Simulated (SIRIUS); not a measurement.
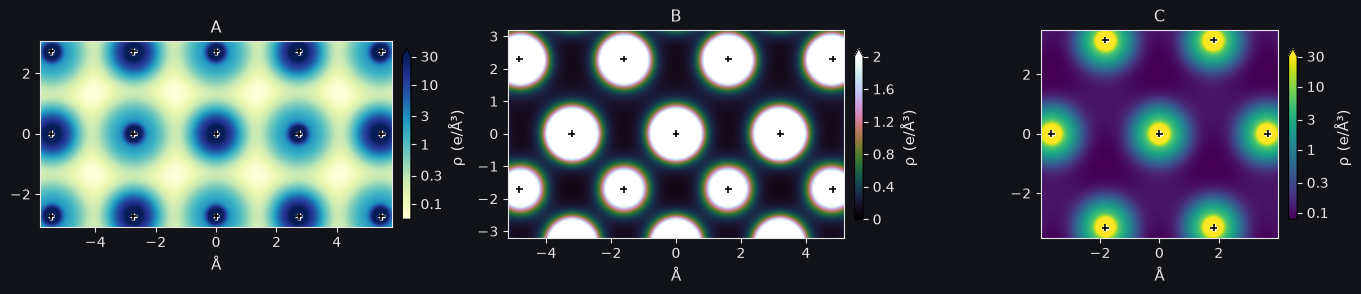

The total electron density of 3 systems, each on a plane through atoms (crosses mark nuclei in the plane).

Method: Kohn-Sham DFT of a periodic cell, PBE, all-electron FP-LAPW (SIRIUS 7.12.0).

System 1: AgCl, the (010) plane of the conventional cell. Space group Fm-3m.

```cif
data_structure
_symmetry_space_group_name_H-M 'P 1'
_symmetry_Int_Tables_number 1
_cell_length_a 5.4700
_cell_length_b 5.4700
_cell_length_c 5.4700
_cell_angle_alpha 90.000
_cell_angle_beta 90.000
_cell_angle_gamma 90.000
_cell_volume 163.67
loop_
_atom_site_label
_atom_site_type_symbol
_atom_site_fract_x
_atom_site_fract_y
_atom_site_fract_z
_atom_site_occupancy
Ag1 Ag 0.00000 0.00000 0.00000 1
Ag2 Ag 0.50000 0.50000 0.00000 1
Ag3 Ag 0.50000 0.00000 0.50000 1
Ag4 Ag 0.00000 0.50000 0.50000 1
Cl1 Cl 0.50000 0.00000 0.00000 1
Cl2 Cl 0.00000 0.50000 0.00000 1
Cl3 Cl 0.00000 0.00000 0.50000 1
Cl4 Cl 0.50000 0.50000 0.50000 1
```

System 2: Ag₂O, the (101) plane of the conventional cell. Space group P-3m1; a structure from a database of computed crystals, not necessarily the ambient phase.

System 3: Y, the (001) plane of the conventional cell. Space group P-1.

```xyz
2
Lattice="3.6474 0.0000 0.0000 -1.8237 3.1587 0.0000 0.0000 0.0000 5.7306" Properties=species:S:1:pos:R:3 pbc="T T T"
Y     0.9406    2.6022    4.2853
Y     0.8831    0.5565    1.4453
```

**Match each panel to its system.**

Panel A is system 1, AgCl: the plane holds Ag and Cl. Ag–Cl (2.73 Å): ρ is about 0.25 e/Å³ halfway. Panel B is system 2, Ag₂O: the plane holds Ag and O. Ag–O (2.35 Å): ρ at the midpoint is about 0.35 e/Å³. Panel C is system 3, Y: the plane holds Y.

Cost: 3 timed runs behind this (PBE single point; inputs of 2 to 3 atoms) needed 72 s to 7.2 min of wall time each, on 1 to 2 threads of various Arm Neoverse processors. The hosts were shared with other jobs.
